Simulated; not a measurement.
Here is a crystal structure:

```yaml
crystal:
  lattice:
    - [2.59453, 0.00000, 0.00000]
    - [-1.29727, 2.24693, 0.00000]
    - [0.00000, 0.00000, 6.07352]
  atoms:
    - { symbol: Cu, position: [0.00000, 0.00000, 0.00000] }
    - { symbol: Cu, position: [0.66667, 0.33333, 0.33333] }
    - { symbol: Cu, position: [0.33333, 0.66667, 0.66667] }
```

Characterise the structure given above.

Answer. The element is copper. It is rhombohedral (trigonal R), space group R-3m (No. 166). The cell holds three atoms. About every Cu there are twelve Cu in a cuboctahedral arrangement at 2.52 to 2.59 Å. The bonds build a three-dimensional framework.

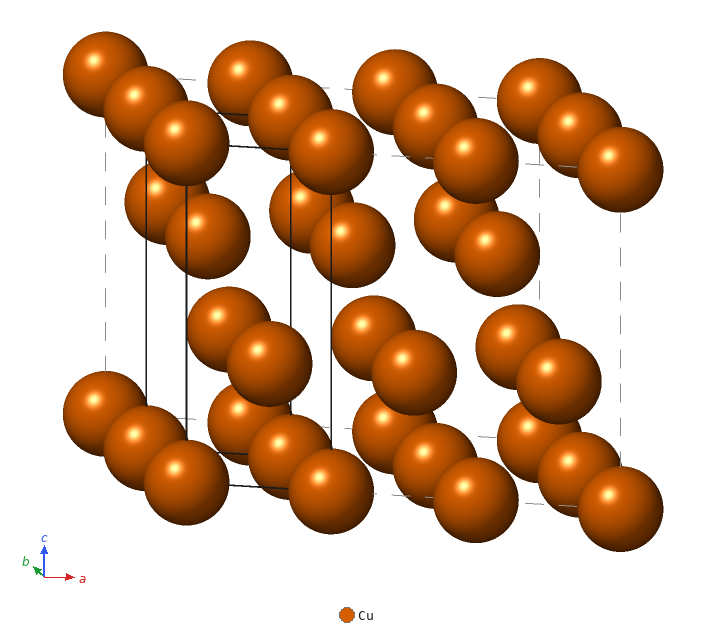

Drawn in the spheres-only manner and seen slightly off an axis. A block of 3×2×1 cells is shown, with one conventional unit cell in solid outline. Colours: copper orange.

Origin of the cell: a structure as deposited in the Crystallography Open Database. The cell was then strained or its atoms displaced on purpose. The program was used for an electronic-structure calculation on it.

Timing: a run of the calculation behind this needed 25 s on one thread of Intel Xeon 6975P-C (Granite Rapids), with a peak memory of 0.66 GiB. The command was `dft run input.yaml --threads 1 --pin off --max-ram 3072MiB --backend cpu --events-out ev --progress --plain --runs-dir out`. The host was shared, and the program was a development build.
